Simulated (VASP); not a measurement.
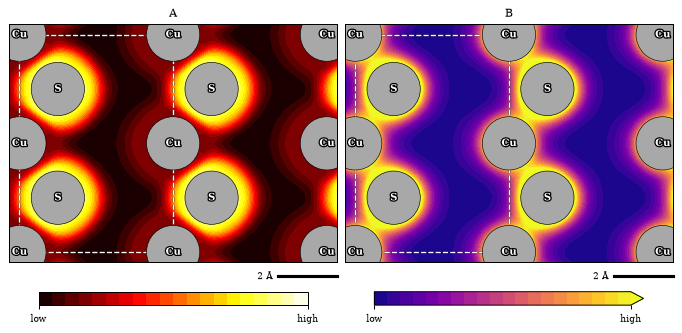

CuS: 2 fields on the (011) plane of the conventional cell, with unlabelled colour scales. Grey discs cover the atomic cores.

Space group F-43m; a structure from a database of computed crystals, not necessarily the ambient phase.

These are results of Kohn-Sham DFT of a periodic cell, PBEsol, VASP PAW PBE potentials, recommended in VASP 6.6.1, not measurements.

Match the panels to the quantities (electron localisation function and valence pseudo-density).

Panel A: electron localisation function. Panel B: valence pseudo-density. From the grid: Cu–S (2.23 Å): ρ at the midpoint is about 0.6 e/Å³; the ELF peaks at about 0.90 in the valence shell of S, 0.8 Å from its nucleus, and is about 0.50 at the midpoint.

Time and hardware: the PBEsol single point behind this (2 atoms in its input) needed 13 s of wall time on one MPI rank of Intel Xeon 6975P-C (Granite Rapids). The host was shared with other jobs, which can slow a run.
